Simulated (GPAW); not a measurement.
System: zincblende CdS, space group F-43m (No. 216), 2 atoms in the primitive cell; unstrained, cubic a = 5.833 Å. The cell is strained along z by the value listed, with the other lengths fixed. The atoms keep their fractional positions. Points keep the names of the unstrained cell; those that the strain makes unlike carry their directions on the cubic axes x, y, z. Level of theory: PBEsol, PAW data sets generated in the run's folder for this functional, no spin polarisation, no spin-orbit coupling, 8×8×8 k mesh, 600 eV cutoff; code GPAW.

At 0 % the lowest conduction levels at the points plotted lie 0.98 eV (Γ), 2.87 eV (L), 3.38 eV (X [001]) and 3.38 eV (X [100]/[010]) above the valence top at Γ.

How does each level move from −4 % to +4 %?

Answer. Γ falls by 0.12 eV, L goes from 2.83 through a maximum of 2.87 eV near 0 % to 2.76 eV, X [001] rises by 0.37 eV and X [100]/[010] rises by 0.08 eV. Unstrained, the X points are equivalent. At −4 % the lowest conduction level is 3.13 eV at X [001] and 3.29 eV at X [100]/[010] above the valence top, a splitting of 0.15 eV, or 39 meV for each 1 % of strain on average. The lowest is the one at Γ, over the whole range, so among these points the gap stays direct.

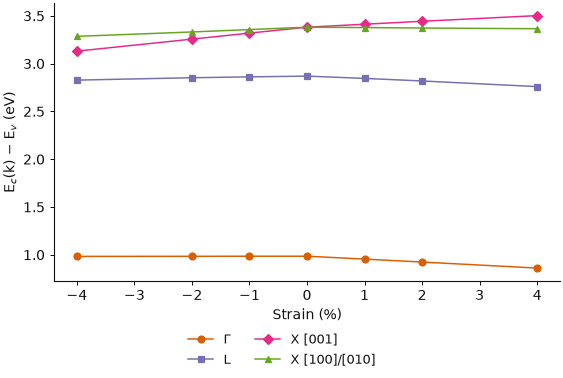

Lowest conduction level at each named k point, counted from the valence-band top at Γ.

```
strain  Γ (eV)  L (eV)  X [001] (eV)  X [100]/[010] (eV)
  −4 %    0.98    2.83          3.13                3.29
  −2 %    0.98    2.85          3.26                3.33
  −1 %    0.98    2.86          3.32                3.36
   0 %    0.98    2.87          3.38                3.38
  +1 %    0.96    2.85          3.41                3.38
  +2 %    0.92    2.82          3.44                3.37
  +4 %    0.86    2.76          3.50                3.37
```

The strain splits the threefold valence top at Γ, and levels count from its highest part. LDA, GGA and most meta-GGA functionals understate gaps. The usual form of CdS is wurtzite, though both occur.

Cost: 7 timed runs behind this (PBEsol band structure; inputs of 2 atoms) needed 57 to 73 s of wall time each (median 72 s), on one thread of Arm Neoverse V1. The hosts were shared with other jobs.
